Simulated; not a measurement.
**Band-structure calculation of Ge$_{3}$N$_{4}$ (part 2 of 2)**

Ge$_{3}$N$_{4}$ (P6₃/m, 14 atoms in the cell); DFT, PBE0, plane waves, PAW, no spin polarisation; cutoff 420 eV, 3×3×6 k-mesh, fixed occupations. The structure derives from a Materials Project entry. The geometry comes from this level: r2SCAN.

Geometry of the input (Å; fractional positions):
```
8.0439  0.0000  0.0000
-4.0220  6.9662  0.0000
0.0000  0.0000  3.0801
Ge 0.8286  0.2349  0.7500
Ge 0.5937  0.8286  0.2500
Ge 0.2349  0.4063  0.2500
Ge 0.7651  0.5937  0.7500
Ge 0.4063  0.1714  0.7500
Ge 0.1714  0.7651  0.2500
N  0.6667  0.3333  0.7500
N  0.3333  0.6667  0.2500
N  0.6694  0.9722  0.7500
N  0.6972  0.6694  0.2500
N  0.9722  0.3028  0.2500
N  0.0278  0.6972  0.7500
N  0.3306  0.0278  0.2500
N  0.3028  0.3306  0.7500
```

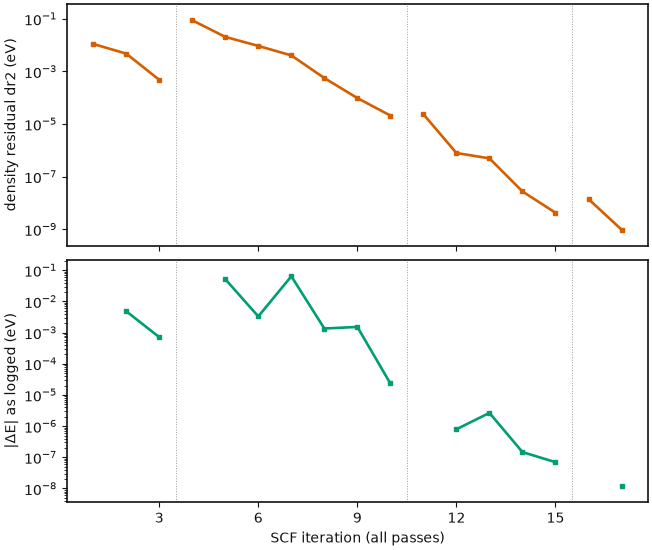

Fig. 1: Convergence of the self-consistent field: density residual dr2 and size of the energy change against the SCF iteration. The run starts with a semilocal functional; after that each stretch between dotted lines is one SCF of the hybrid functional between two exact rebuilds of the exchange operator by the outer loop. Early passes are stopped at a loose threshold. The passes take 3, 7, 5 and 2 iterations.

```
hybrid outer 3: dexx = +2.065e-9 eV, tail = 2.54e-9 eV, Δε = 1.29e-4 eV (about 3.07e-5 eV left of the loop's levels), ΔF = 3.22e-5 eV/Å (tail 5.40e-5)
NSCF: frozen V_eff on 6 k-points
hybrid SCF converged: 3 outer / 14 inner (+3 warm-up), last move |dexx| = 2.07e-9 eV, tail = 2.54e-9 eV
Stability not checked: this state was not tested for a lower state beside it, because the functional holds exact exchange (a hybrid, or Hartree-Fock), whose exchange loop this test does not read (fock_operator; see scf.lower_state_search)
Free energy (F): -28847.739189 eV
Frozen-core exchange: fock
Harris-Foulkes:  -28847.739189 eV  (|F-HF|=5.49e-10)
Internal energy: -28847.739189 eV  (E = F + TS)
E sigma→0 (E₀):  -28847.739189 eV
Fermi energy:    7.577675 eV
--- Per-component energies (eV) ---
  E_band       = -1152.899521
  E_kinetic    = 1727.215276
  E_local      = -16749.060694  (includes V_loc(G=0)·N_el)
  E_nonlocal   = 2909.219765
  E_hartree    = 7205.668614
  E_xc         = -719.102930
  E_vxc        = -770.544464  (∫ρ·V_xc dr)
  E_exx        = -491.334815  (= α·E_x^exact, valence–valence)
  E_paw        = -12898.899756  (= ΣΔE_a)
  E_vpaw       = -1698.397740  (= ΣTr[D̂ρ^β])
  E_aug_tail   = 0.002270  (compensation charges beyond the density's cutoff)
  E_ewald      = -9828.855983
  E_core_change = -2.590937  (= ΣΔE_core)
  E_smearing   = -0.000000  (= −TS)
  E_closure    = -0.000001  (closes the sum)
  Σ components = -28847.739189   (vs F -28847.739189, Δ=7.28e-12)
--- Forces (eV/Å), atoms counted from 1 ---
  atom   1  Ge    -0.00599964     0.01107458     0.00000000
  atom   2  Ge    -0.01259069     0.00034144     0.00000000
  atom   3  Ge     0.00659104     0.01073313     0.00000000
  atom   4  Ge    -0.00659104    -0.01073313     0.00000000
  atom   5  Ge     0.01259069    -0.00034144     0.00000000
  atom   6  Ge     0.00599964    -0.01107458     0.00000000
  atom   7  N     -0.00000000     0.00000000     0.00000000
  atom   8  N      0.00000000    -0.00000000     0.00000000
  atom   9  N      0.01399529    -0.02994617     0.00000000
  atom  10  N      0.03293179    -0.00285280     0.00000000
  atom  11  N     -0.01893649    -0.02709336     0.00000000
  atom  12  N      0.01893649     0.02709336     0.00000000
  atom  13  N     -0.01399529     0.02994617     0.00000000
  atom  14  N     -0.03293179     0.00285280     0.00000000
  max |Σ_I F_I| component: 6.94e-18 eV/Å
--- Stress (GPa, compression-positive) ---
       -0.789212      -0.000000       0.000000
        0.000000      -0.789212       0.000000
        0.000000       0.000000      -0.742386
  P = ⅓ Tr σ = -0.7736 GPa (-7.736 kbar)
--- Band table (eV; the first three rows and the last of 12) ---
  k-point 0: bands = ["-19.5780", "-19.5526", "-19.5526", "-19.5516", "-19.5128", "-19.5110", "-19.5110", "-19.4805", "-19.4507", "-19.4378", "-19.4378", "-19.4324", "-19.4324", "-19.4279", "-19.4279", "-19.4116", "-19.4116", "-19.4022", "-19.3347", "-19.3347", "-19.3320", "-19.3320", "-19.3190", "-19.3051", "-19.2977", "-19.2964", "-19.2936", "-19.2936", "-19.2890", "-19.2890", "-11.6297", "-10.1303", "-10.1303", "-9.3832", "-9.2239", "-9.2239", "-7.7437", "-7.5517", "-1.0790", "-1.0790", "-0.7319", "0.0531", "0.0531", "2.1804", "2.1804", "2.9911", "3.1677", "3.8151", "3.8151", "4.0266", "4.0266", "4.7908", "4.7908", "5.1679", "5.2339", "6.6716", "6.6716", "6.7697", "6.7697", "7.0819", "7.3730", "7.5777", "12.0075", "13.4095", "13.4095", "13.5278", "13.8127", "13.8127", "15.1310"]
  k-point 1: bands = ["-19.5604", "-19.5438", "-19.5411", "-19.5411", "-19.5116", "-19.5012", "-19.5012", "-19.4652", "-19.4578", "-19.4496", "-19.4496", "-19.4212", "-19.4212", "-19.4150", "-19.4150", "-19.4131", "-19.4131", "-19.4043", "-19.3339", "-19.3339", "-19.3322", "-19.3322", "-19.3188", "-19.3105", "-19.3062", "-19.2990", "-19.2990", "-19.2977", "-19.2954", "-19.2954", "-11.2924", "-9.8143", "-9.8143", "-9.1720", "-8.9499", "-8.9499", "-7.6406", "-7.5041", "-1.1627", "-1.1627", "-0.5919", "-0.0442", "-0.0442", "1.8638", "2.2169", "2.2169", "2.8945", "2.9968", "2.9968", "3.0680", "3.0680", "4.0182", "4.5070", "4.5070", "4.7116", "6.4355", "6.5842", "6.5842", "6.6540", "6.6540", "6.6601", "7.5101", "13.3012", "14.4469", "14.4469", "15.4613", "15.4613", "15.4875", "15.6098"]
  k-point 2: bands = ["-19.5477", "-19.5437", "-19.5356", "-19.5356", "-19.5189", "-19.5189", "-19.4964", "-19.4731", "-19.4259", "-19.4259", "-19.4198", "-19.4150", "-19.4150", "-19.3992", "-19.3949", "-19.3949", "-19.3944", "-19.3944", "-19.3324", "-19.3324", "-19.3321", "-19.3321", "-19.3302", "-19.3255", "-19.3073", "-19.3062", "-19.3062", "-19.3042", "-19.3042", "-19.2988", "-10.3513", "-8.9774", "-8.9774", "-8.7430", "-8.3244", "-8.3244", "-7.5808", "-7.4808", "-1.9744", "-1.9744", "-1.1811", "-1.1811", "-0.5966", "0.7024", "1.1211", "2.0076", "2.0076", "2.3299", "2.3299", "2.6299", "3.0421", "3.0421", "4.2151", "4.2151", "4.7004", "5.3007", "5.9127", "6.2627", "6.2627", "6.4240", "6.4240", "7.1667", "14.2814", "14.2814", "15.1093", "15.4039", "15.4039", "16.0608", "16.5862"]
  k-point 11: bands = ["-19.5511", "-19.5511", "-19.5372", "-19.5372", "-19.5367", "-19.5367", "-19.4753", "-19.4753", "-19.4179", "-19.4179", "-19.4132", "-19.4132", "-19.3990", "-19.3990", "-19.3790", "-19.3790", "-19.3781", "-19.3781", "-19.3402", "-19.3402", "-19.3318", "-19.3318", "-19.3273", "-19.3273", "-19.3126", "-19.3126", "-19.3076", "-19.3076", "-19.2935", "-19.2935", "-9.0627", "-9.0627", "-8.2718", "-8.2718", "-8.2413", "-8.2413", "-7.5218", "-7.5218", "-2.3636", "-2.3636", "-1.8080", "-1.8080", "-1.1180", "-1.1180", "1.2995", "1.2995", "1.5938", "1.5938", "2.9790", "2.9790", "3.4683", "3.4683", "3.5941", "3.5941", "5.2910", "5.2910", "5.9232", "5.9232", "6.4646", "6.4646", "6.5324", "6.5324", "13.9160", "13.9160", "14.9712", "14.9712", "15.4404", "15.4404", "16.0670"]
```

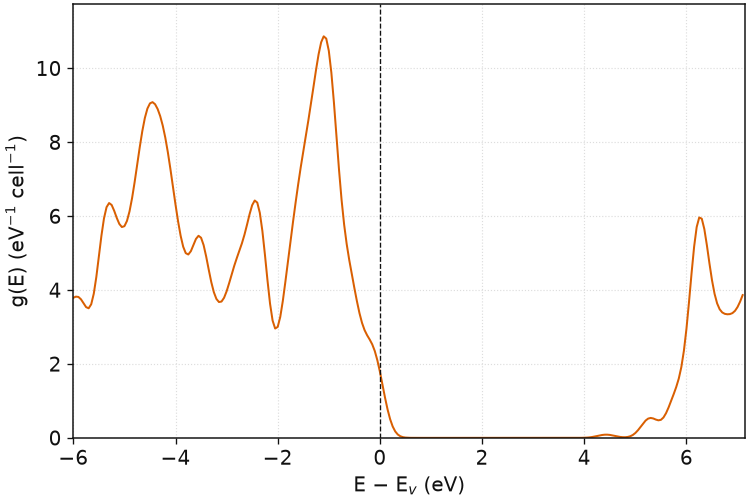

Fig. 2: Density of states (the curve is built from the levels of the k mesh with Gaussians 0.4 eV wide, which also blur the band edges), with energies from the valence-band top. There is a gap of 4.43 eV on the k-point mesh. Small ripples come from the finite k-point mesh.

The PBE0 single point behind this (14 atoms in its input) took 87 s on one NVIDIA H100 GPU, with 2 threads of AMD EPYC 7R13 (Zen 3). The host was shared with other jobs. The program was a development build.
